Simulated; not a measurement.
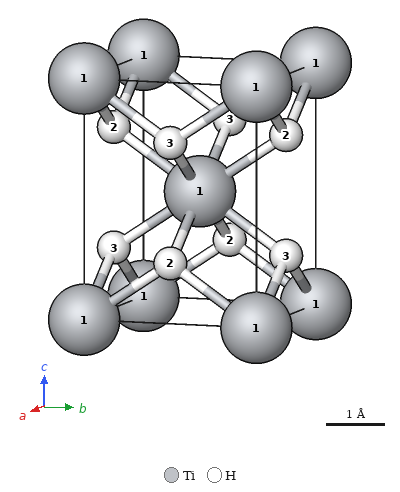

*The starting structure (ball-and-stick view of the cell 2 times as large as that of the calculation, set on its symmetry axes, seen slightly off an axis; atoms are numbered from 1 in the order of the input).*

## Geometry relaxation of TiH₂

The run: geometry relaxation of TiH₂ (I4/mmm, 3 atoms in the cell). Method and program: DFT PBE, scalar-relativistic, plane waves, PAW, no spin polarisation.

The structure derives from an entry of the Crystallography Open Database. Figures and captions count atoms from 1; the log counts them from 0 in places.

## Output
```
Engine: dft, x86_64-unknown-linux-gnu
Pseudopotentials: kind: paw
Pseudopotential: Ti, paw, valence charge 12, recommended cutoff 420 eV (normal), Ti.paw
Pseudopotential: H, paw, valence charge 1, recommended cutoff 420 eV (normal), H.paw
Functional definition: PBE
  parameter kappa = 0.804
  parameter beta = 0.06672455060314922
  exchange = pbe_x(kappa = kappa, mu = beta*pi^2/3)
  correlation = pbe_c(beta = beta)
Crystal: 3 atoms, lattice volume = 21.752 Å³
Basis set: ecut = 420 eV, 427 PW (Γ), exchange–correlation on 48×48×48 points (8 copies of the dense FFT grid, shifted against one another)
Bands: 11, of which v1, the nominal top of the filled ones, is band 7 counted from 1 (6 counted from 0)
Symmetry: 16 space group operations
Space group: I4/mmm (ITA 139), of the structure as read, at distance tolerance 2.8e-5 Å
k-points: 480 of 5832
Non-local potential: Ti, projectors of the file, l = 0: 3, l = 1: 2, l = 2: 3, l = 3: 1
Non-local potential: H, projectors of the file, l = 0: 2, l = 1: 1
PAW form: soft (Blöchl's): semilocal exchange-correlation on the pseudo side does not see the compensation charge
PAW one-centre angular grid: Ti, 590 points (default); XC on 64 Gauss nodes
PAW one-centre angular grid: H, 110 points (default); XC on 64 Gauss nodes
Initial density: superposition of atomic densities (neutral atoms: chi_scale 0, normalization atom), corrected by the library's trained network
Initial wavefunctions: pseudopotential atomic-orbital guess
Functional: x = pbe(κ = 0.804, μ = 0.2195149727645171), c = pbe(β = 0.06672455060314922)
SCF iter   1: F=—  HF=-2532.895958 eV  |F-HF|=—  |Δ(HF+E_count)|=         —  Δρ=5.56e-3  dr2=2.80e-3  ethr=1.77e-3  ⟨swp⟩=4.2  Hψ=27375  notcnv=0
preconditioner: auto → none  [metal: Δε(μ)=0.008 eV  Ē_g=6.916 eV  σ=0.100 eV  W_gap=0.05  n_scr=8 (ndim 8)  ℏωp=19.5 eV  f_vac=0.000  D(μ)=1.36/eV (n_scr^D=14)  sad-step TF]
SCF iter   2: F=—  HF=-2532.895910 eV  |F-HF|=—  |Δ(HF+E_count)|=   4.79e-5  Δρ=3.27e-3  dr2=1.02e-3  ethr=2.00e-5  ⟨swp⟩=1.0  Hψ=9120  notcnv=0
SCF iter   3: F=—  HF=-2532.896084 eV  |F-HF|=—  |Δ(HF+E_count)|=   1.73e-4  Δρ=6.09e-4  dr2=7.77e-5  ethr=7.29e-6  ⟨swp⟩=2.6  Hψ=6674  notcnv=0
SCF iter   4: F=—  HF=-2532.896056 eV  |F-HF|=—  |Δ(HF+E_count)|=   2.78e-5  Δρ=2.66e-4  dr2=1.29e-5  ethr=5.55e-7  ⟨swp⟩=2.1  Hψ=8122  notcnv=0
SCF iter   5: F=—  HF=-2532.896054 eV  |F-HF|=—  |Δ(HF+E_count)|=   2.14e-6  Δρ=8.03e-5  dr2=1.04e-6  ethr=9.25e-8  ⟨swp⟩=2.2  Hψ=6240  notcnv=0
SCF iter   6: F=-2532.896054 eV  HF=-2532.896054 eV  |F-HF|=1.26e-8  |Δ(HF+E_count)|=   1.34e-7  Δρ=1.27e-5  dr2=2.29e-8  ethr=7.14e-10  ⟨swp⟩=5.7  Hψ=28600  notcnv=0
SCF 1 converged in 6 iterations: F = -2532.896054 eV  dr2 = 2.29e-8
  greatest PAW one-centre occupation: 0.999 electrons in one spin orbital (limit 2), on the Ti atom at site 0 (counted from 0), in its partial waves of l = 0
relax step   1: F+E_penalty+E_count = -2532.89605363 eV  Δ(F+E_penalty+E_count) = +0.000e0 eV  max|allowed force component| = 1.084e-19 eV/Å  Δτ_max = 0.0000 Å  P = -1.032 GPa  Ω = 21.752 Å³  (6 SCF iters, dr2 threshold 1.00e-7 eV, accepted)
Crystal: 3 atoms, lattice volume = 21.518 Å³
Basis set: ecut = 420 eV, 411 PW (Γ), exchange–correlation on 48×48×48 points (8 copies of the dense FFT grid, shifted against one another)
Initial density: handed on by an earlier stage of this run
Initial wavefunctions: those handed on with the density
iter 1 solved again at ethr=3.40e-6 eV; its pass at ethr=3.10e-3 eV (dr2=4.76e-4 eV) is discarded
SCF iter   1: F=—  HF=-2532.897345 eV  |F-HF|=—  |Δ(HF+E_count)|=         —  Δρ=1.69e-3  dr2=4.72e-4  ethr=3.40e-6  ⟨swp⟩=1.5  Hψ=33363  notcnv=0
preconditioner: auto → none  [metal: Δε(μ)=0.004 eV  Ē_g=7.005 eV  σ=0.100 eV  W_gap=0.02  n_scr=8 (ndim 8)  ℏωp=19.6 eV  f_vac=0.000  D(μ)=1.23/eV (n_scr^D=14)]
SCF iter   2: F=—  HF=-2532.897233 eV  |F-HF|=—  |Δ(HF+E_count)|=   1.12e-4  Δρ=7.56e-4  dr2=7.54e-5  ethr=3.37e-6  ⟨swp⟩=3.0  Hψ=8929  notcnv=0
SCF iter   3: F=—  HF=-2532.897209 eV  |F-HF|=—  |Δ(HF+E_count)|=   2.44e-5  Δρ=3.33e-4  dr2=9.21e-6  ethr=5.38e-7  ⟨swp⟩=2.8  Hψ=8519  notcnv=0
SCF iter   4: F=—  HF=-2532.897209 eV  |F-HF|=—  |Δ(HF+E_count)|=   5.14e-7  Δρ=8.21e-5  dr2=4.28e-7  ethr=6.58e-8  ⟨swp⟩=2.0  Hψ=6189  notcnv=0
SCF iter   5: F=-2532.897209 eV  HF=-2532.897209 eV  |F-HF|=1.34e-9  |Δ(HF+E_count)|=   1.56e-7  Δρ=8.24e-6  dr2=4.58e-9  ethr=2.14e-9  ⟨swp⟩=8.0  Hψ=31442  notcnv=0
SCF 2 converged in 5 iterations: F = -2532.897209 eV  dr2 = 4.58e-9
relax step   2: F+E_penalty+E_count = -2532.89720941 eV  Δ(F+E_penalty+E_count) = -1.156e-3 eV  max|allowed force component| = 2.530e-19 eV/Å  Δτ_max = 0.0000 Å  P = +0.414 GPa  Ω = 21.518 Å³  energy of the carried Pulay correction = +3.019e-4 eV  (5 SCF iters, dr2 threshold 3.00e-7 eV, accepted)
Crystal: 3 atoms, lattice volume = 21.558 Å³
iter 1 solved again at ethr=2.43e-7 eV; its pass at ethr=3.10e-3 eV (dr2=3.40e-5 eV) is discarded
SCF iter   1: F=—  HF=-2532.897384 eV  |F-HF|=—  |Δ(HF+E_count)|=         —  Δρ=6.32e-4  dr2=3.41e-5  ethr=2.43e-7  ⟨swp⟩=2.1  Hψ=33498  notcnv=0
preconditioner: auto → none  [metal: Δε(μ)=0.003 eV  Ē_g=6.974 eV  σ=0.100 eV  W_gap=0.02  n_scr=8 (ndim 8)  ℏωp=19.6 eV  f_vac=0.000  D(μ)=1.17/eV (n_scr^D=14)]
SCF iter   2: F=—  HF=-2532.897375 eV  |F-HF|=—  |Δ(HF+E_count)|=   9.36e-6  Δρ=3.04e-4  dr2=6.42e-6  ethr=2.43e-7  ⟨swp⟩=2.3  Hψ=7138  notcnv=0
SCF iter   3: F=—  HF=-2532.897375 eV  |F-HF|=—  |Δ(HF+E_count)|=   1.41e-7  Δρ=1.42e-4  dr2=1.55e-6  ethr=4.58e-8  ⟨swp⟩=2.3  Hψ=8310  notcnv=0
SCF iter   4: F=-2532.897375 eV  HF=-2532.897375 eV  |F-HF|=6.05e-10  |Δ(HF+E_count)|=   8.54e-9  Δρ=1.35e-5  dr2=1.46e-8  ethr=2.14e-9  ⟨swp⟩=5.8  Hψ=28383  notcnv=0
SCF 3 converged in 4 iterations: F = -2532.897375 eV  dr2 = 1.46e-8
relax step   3: F+E_penalty+E_count = -2532.89737521 eV  Δ(F+E_penalty+E_count) = -1.658e-4 eV  max|allowed force component| = 1.084e-19 eV/Å  Δτ_max = 0.0000 Å  P = +0.098 GPa  Ω = 21.558 Å³  energy of the carried Pulay correction = +2.530e-4 eV  (4 SCF iters, dr2 threshold 3.00e-7 eV, accepted)
Crystal: 3 atoms, lattice volume = 21.569 Å³
iter 1 solved again at ethr=3.88e-8 eV; its pass at ethr=3.10e-3 eV (dr2=5.43e-6 eV) is discarded
SCF iter   1: F=—  HF=-2532.897389 eV  |F-HF|=—  |Δ(HF+E_count)|=         —  Δρ=2.85e-4  dr2=5.11e-6  ethr=3.88e-8  ⟨swp⟩=2.1  Hψ=32696  notcnv=0
preconditioner: auto → none  [metal: Δε(μ)=0.004 eV  Ē_g=6.976 eV  σ=0.100 eV  W_gap=0.02  n_scr=8 (ndim 8)  ℏωp=19.6 eV  f_vac=0.000  D(μ)=1.14/eV (n_scr^D=14)]
SCF iter   2: F=—  HF=-2532.897383 eV  |F-HF|=—  |Δ(HF+E_count)|=   6.00e-6  Δρ=1.42e-4  dr2=1.13e-6  ethr=3.65e-8  ⟨swp⟩=2.2  Hψ=6177  notcnv=0
SCF iter   3: F=—  HF=-2532.897383 eV  |F-HF|=—  |Δ(HF+E_count)|=   3.96e-7  Δρ=6.35e-5  dr2=6.56e-7  ethr=8.07e-9  ⟨swp⟩=2.0  Hψ=8394  notcnv=0
SCF iter   4: F=-2532.897383 eV  HF=-2532.897383 eV  |F-HF|=3.62e-10  |Δ(HF+E_count)|=   1.85e-7  Δρ=5.01e-6  dr2=2.21e-9  ethr=3.82e-10  ⟨swp⟩=5.6  Hψ=28044  notcnv=0
SCF 4 converged in 4 iterations: F = -2532.897383 eV  dr2 = 2.21e-9
relax step   4: F+E_penalty+E_count = -2532.89738289 eV  Δ(F+E_penalty+E_count) = -7.676e-6 eV  max|allowed force component| = 7.228e-20 eV/Å  Δτ_max = 0.0000 Å  P = +0.002 GPa  Ω = 21.569 Å³  energy of the carried Pulay correction = +2.408e-4 eV  (4 SCF iters, dr2 threshold 5.34e-8 eV, accepted)
Initial wavefunctions: pseudopotential atomic-orbital guess (no wavefunctions were taken with the density)
iter 1 solved again at ethr=1.62e-9 eV; its pass at ethr=3.10e-3 eV (dr2=2.27e-7 eV) is discarded
SCF iter   1: F=—  HF=-2532.897159 eV  |F-HF|=—  |Δ(HF+E_count)|=         —  Δρ=9.39e-5  dr2=7.86e-8  ethr=1.62e-9  ⟨swp⟩=3.0  Hψ=42131  notcnv=0
preconditioner: auto → none  [metal: Δε(μ)=0.004 eV  Ē_g=6.977 eV  σ=0.100 eV  W_gap=0.02  n_scr=8 (ndim 8)  ℏωp=19.6 eV  f_vac=0.000  D(μ)=1.13/eV (n_scr^D=14)]
SCF iter   2: F=—  HF=-2532.897157 eV  |F-HF|=—  |Δ(HF+E_count)|=   2.08e-6  Δρ=4.72e-5  dr2=2.10e-8  ethr=5.61e-10  ⟨swp⟩=2.0  Hψ=6357  notcnv=0
SCF iter   3: F=—  HF=-2532.897159 eV  |F-HF|=—  |Δ(HF+E_count)|=   1.38e-6  Δρ=5.67e-6  dr2=5.57e-9  ethr=1.50e-10  ⟨swp⟩=2.0  Hψ=6744  notcnv=0
SCF iter   4: F=-2532.897159 eV  HF=-2532.897159 eV  |F-HF|=3.37e-11  |Δ(HF+E_count)|=   1.38e-9  Δρ=6.56e-7  dr2=2.82e-11  ethr=1.00e-12  ⟨swp⟩=4.7  Hψ=24785  notcnv=0
SCF 5 converged in 4 iterations: F = -2532.897159 eV  dr2 = 2.82e-11
relax step   5: F+E_penalty+E_count = -2532.89715865 eV  Δ(F+E_penalty+E_count) = +2.242e-4 eV  max|allowed force component| = 1.807e-19 eV/Å  Δτ_max = 0.0000 Å  P = -0.001 GPa  Ω = 21.569 Å³  stress off target by 4.21e-3 GPa  SCF on the basis re-selected at this cell (its energy is not comparable with the rows above)  (4 SCF iters)
```

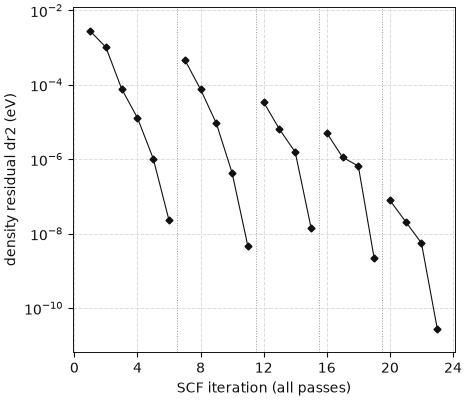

*Convergence of the self-consistent field: density residual dr2 against the SCF iteration. The dotted lines part the SCF passes of the relaxation: geometry steps, rejected trials and re-solves on a re-selected basis.*

The 5 passes take 4 to 6 iterations each, 23 in all.

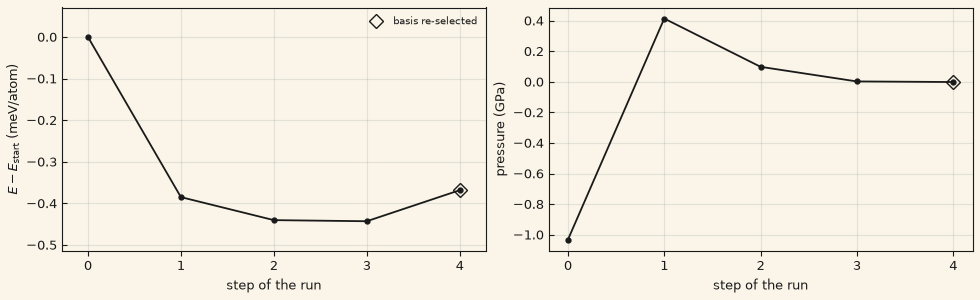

*Progress of the relaxation, step by step (the first geometry is step 0 here and step 1 in the log).*

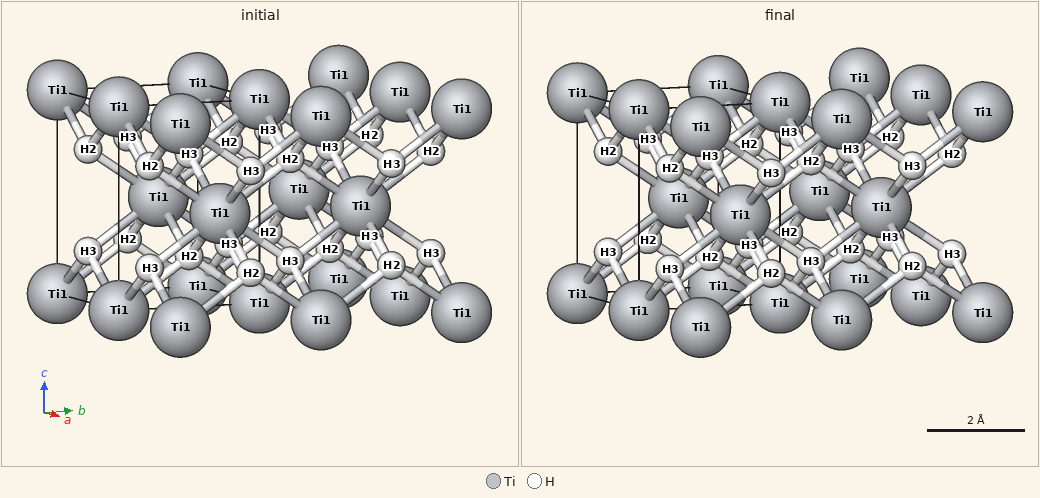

*Before (left) and after (right) the relaxation, at one scale (ball-and-stick view of the cell 2 times as large as that of the calculation, set on its symmetry axes, repeated 2 × 2 × 1, seen slightly off an axis).*

Over 3 geometry steps the energy falls by 0.4 meV per atom. All forces vanish by symmetry, so only the cell relaxes. The pressure goes from −1.03 to 0.00 GPa. No atom moves by more than 0.005 Å relative to the cell. The volume changes by −0.8 %, with a = b 3.193 → 3.202 Å (+0.3 %), c 4.267 → 4.208 Å (−1.4 %). Among the contacts that change: Ti1–H2 1.920 → 1.916 Å. The space group stays I4/mmm (No. 139). A last SCF at the same geometry on a re-selected plane-wave basis shifts the energy by +0.1 meV per atom. (Atoms are counted from 1 in the order of the input.)

```
basis re-selected at this cell: Δ(F+E_penalty+E_count) = +2.242e-4 eV, ΔP = -0.004 GPa vs the last step (what re-selecting the basis moved, of the pressure what is left beyond the Pulay correction that the steps carried, after the strain that the cell walked since its last selection, with what the two solves' SCF thresholds leave and, on support functions, any second-order correction that the steps lacked; it is no measure of the basis error at this ecutwfc). This SCF's stress stands 4.21e-3 GPa from its target on what of the cell is left free (relax.cell.stress_tol is 5.00e-2 GPa) and its largest allowed force component is 1.81e-19 eV/Å (relax.f_tol is 5.00e-3 eV/Å): within both
SCF converged after 4 iterations
Free energy (F): -2532.897159 eV
Harris-Foulkes:  -2532.897159 eV  (|F-HF|=3.37e-11)
Internal energy: -2532.891488 eV  (E = F + TS)
E sigma→0 (E₀):  -2532.894324 eV
Entropy (-TS):   -0.005670 eV (-1.890 meV/atom)
Fermi energy:    12.055682 eV
--- Per-component energies (eV) ---
  E_band       = -173.129652
  E_kinetic    = 302.571965
  E_local      = -879.170495  (includes V_loc(G=0)·N_el)
  E_nonlocal   = 10.413667
  E_hartree    = 356.402543
  E_xc         = -117.265415
  E_vxc        = -147.719732  (∫ρ·V_xc dr)
  E_paw        = -1048.593221  (= ΣΔE_a)
  E_vpaw       = -172.027875  (= ΣTr[D̂ρ^β])
  E_aug_tail   = -0.002366  (compensation charges beyond the density's cutoff)
  E_ewald      = -1157.248167
  E_smearing   = -0.005670  (= −TS)
  E_closure    = 0.000000  (closes the sum)
  Σ components = -2532.897159   (vs F -2532.897159, Δ=0.00e0)
--- Forces (eV/Å), atoms counted from 1 ---
  atom   1  Ti    -0.00000000     0.00000000     0.00000000
  atom   2  H     -0.00000000    -0.00000000     0.00000000
  atom   3  H      0.00000000    -0.00000000     0.00000000
  max |Σ_I F_I| component: 4.34e-19 eV/Å
--- Stress (GPa, compression-positive) ---
        0.000101       0.000000       0.000000
        0.000000       0.000101       0.000000
        0.000000       0.000000      -0.004212
  P = ⅓ Tr σ = -0.0013 GPa (-0.013 kbar)
--- Band table (eV; the first three rows and the last of 480) ---
  k-point 0: bands = ["-45.1767", "-21.2615", "-21.2615", "-21.2395", "1.4775", "11.6842", "11.6842", "12.0510", "12.5976", "13.2617", "13.7788"]
  k-point 1: bands = ["-45.1745", "-21.2741", "-21.2643", "-21.2438", "1.5756", "10.9201", "11.7416", "12.0911", "13.2088", "13.4273", "13.7630"]
  k-point 2: bands = ["-45.1681", "-21.3102", "-21.2724", "-21.2564", "1.8652", "9.9186", "11.9125", "12.2115", "13.0000", "13.7659", "14.6158"]
  k-point 479: bands = ["-45.0892", "-21.6273", "-21.4245", "-21.4245", "5.6645", "7.4872", "9.1079", "14.4236", "14.4869", "14.4869", "19.0528"]
--- Relaxed structure (4 steps of the walk, 4 accepted, 1 SCFs on fresh bases) ---
  F+E_penalty+E_count = -2532.89715865 eV   max|allowed force component| = 1.807e-19 eV/Å   (the final SCF, on the basis selected at the relaxed cell)
  cell:  # Å, volume = 21.5687 Å³
    - [-1.600829332148528, 1.600829332148528, 2.10414023284019]
    - [1.600829332148528, -1.600829332148528, 2.10414023284019]
    - [1.600829332148528, 1.600829332148528, -2.10414023284019]
  atoms:
    - { symbol: Ti, position: [7.420133353684985e-36, -5.044280602409192e-35, -6.182911303041041e-35] }
    - { symbol: H, position: [0.75, 0.24999999999999997, 0.49999999999999994] }
    - { symbol: H, position: [0.24999999999999997, 0.75, 0.49999999999999994] }
```

## Trajectory as extended XYZ (Å, eV, eV/Å), 5 frames, from step=1 to step=5
```
3
Lattice="-1.5965 1.5965 2.1335 1.5965 -1.5965 2.1335 1.5965 1.5965 -2.1335" Properties=species:S:1:pos:R:3:forces:R:3 step=1 energy=-2532.89605 pressure_GPa=-1.03
Ti    0.0000    0.0000    0.0000    0.0000   0.0000   0.0000
H     0.0000    1.5965    1.0668    0.0000   0.0000   0.0000
H     1.5965    0.0000    1.0668    0.0000   0.0000   0.0000
3
Lattice="-1.5951 1.5951 2.1144 1.5951 -1.5951 2.1144 1.5951 1.5951 -2.1144" Properties=species:S:1:pos:R:3:forces:R:3 step=2 energy=-2532.89721 pressure_GPa=0.41
Ti    0.0000    0.0000    0.0000    0.0000   0.0000   0.0000
H     0.0000    1.5951    1.0572    0.0000   0.0000   0.0000
H     1.5951    0.0000    1.0572    0.0000   0.0000   0.0000
3
Lattice="-1.5991 1.5991 2.1078 1.5991 -1.5991 2.1078 1.5991 1.5991 -2.1078" Properties=species:S:1:pos:R:3:forces:R:3 step=3 energy=-2532.89738 pressure_GPa=0.10
Ti    0.0000    0.0000    0.0000    0.0000   0.0000   0.0000
H     0.0000    1.5991    1.0539    0.0000   0.0000   0.0000
H     1.5991    0.0000    1.0539    0.0000   0.0000   0.0000
3
Lattice="-1.6008 1.6008 2.1041 1.6008 -1.6008 2.1041 1.6008 1.6008 -2.1041" Properties=species:S:1:pos:R:3:forces:R:3 step=4 energy=-2532.89738 pressure_GPa=0.00
Ti    0.0000    0.0000    0.0000    0.0000   0.0000   0.0000
H     0.0000    1.6008    1.0521    0.0000   0.0000   0.0000
H     1.6008    0.0000    1.0521    0.0000   0.0000   0.0000
3
Lattice="-1.6008 1.6008 2.1041 1.6008 -1.6008 2.1041 1.6008 1.6008 -2.1041" Properties=species:S:1:pos:R:3:forces:R:3 step=5 energy=-2532.89716 pressure_GPa=-0.00
Ti    0.0000    0.0000    0.0000    0.0000   0.0000   0.0000
H     0.0000    1.6008    1.0521    0.0000   0.0000   0.0000
H     1.6008    0.0000    1.0521    0.0000   0.0000   0.0000
```

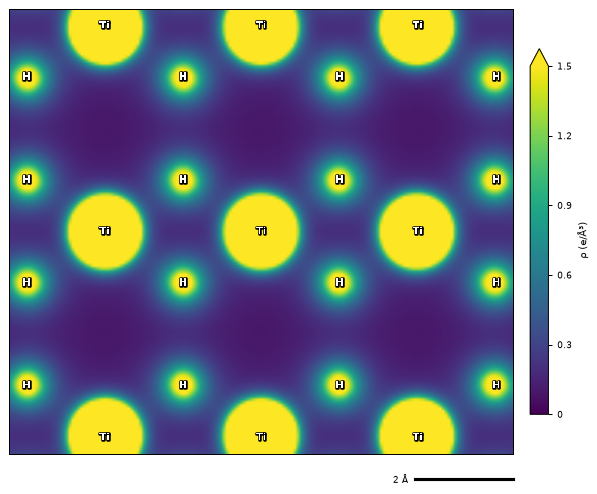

*Valence electron density on the (010) plane of the conventional cell.*

The plane passes through Ti and H nuclei. Ti–H (1.92 Å): ρ is about 0.46 e/Å³ halfway, with its minimum of 0.35 e/Å³ about 1.1 Å from Ti. Away from the nuclei the density in this plane falls to 0.1 e/Å³ at its lowest. The plotted fields are those of the smooth pseudo-waves, so they aren't physical inside the PAW spheres.

The run was set up as follows.

## Input
```yaml
crystal:
  lattice:
    - [-1.5965, 1.5965, 2.1335]
    - [1.5965, -1.5965, 2.1335]
    - [1.5965, 1.5965, -2.1335]
  atoms:
    - { symbol: Ti, position: [0.0, 0.0, 0.0] }
    - { symbol: H, position: [0.75, 0.25, 0.5] }
    - { symbol: H, position: [0.25, 0.75, 0.5] }
basis:
  ecutwfc: 420
kpoints:
  mp_grid: { grid: [18, 18, 18] }
hamiltonian:
  xc: pbe
scf:
  occupations: { method: gaussian, width: 0.1 }
output:
  forces: true
  stress: true
  eigenvalues: true
  write_density: true
  write_potential: true
  elf: true
  volumetric_format: npy
relax:
  adjacent_minimum: "off"
  f_tol: 0.005
  max_steps: 80
  cell: { stress_tol: 0.05 }
```

Command:
```bash
dft run input.yaml --threads 1 --pin off --max-ram 2560MiB --backend cpu --events-out ev --progress --plain --runs-dir out
```

## Summary

- outcome: converged
- space group (tolerance 0.01 Å): I4/mmm (139)
- electrons treated: 14
- free energy: −2532.8972 eV
- Fermi energy: 12.056 eV
- gap on the k-point mesh: none (metallic)
- pressure: 0.00 GPa
- final volume: 21.57 Å³
- largest force (length of the vector) at the end: under 0.001 eV/Å
- final cell: a = 3.091 Å, b = 3.091 Å, c = 3.091 Å, α = 117.61°, β = 117.61°, γ = 94.19°
- hardware: 1 thread of Intel Xeon @ 2.50GHz (Skylake/Cascade Lake), 64 GiB of memory available, shared host
- wall time: 40 s
- peak memory: 0.5 GiB
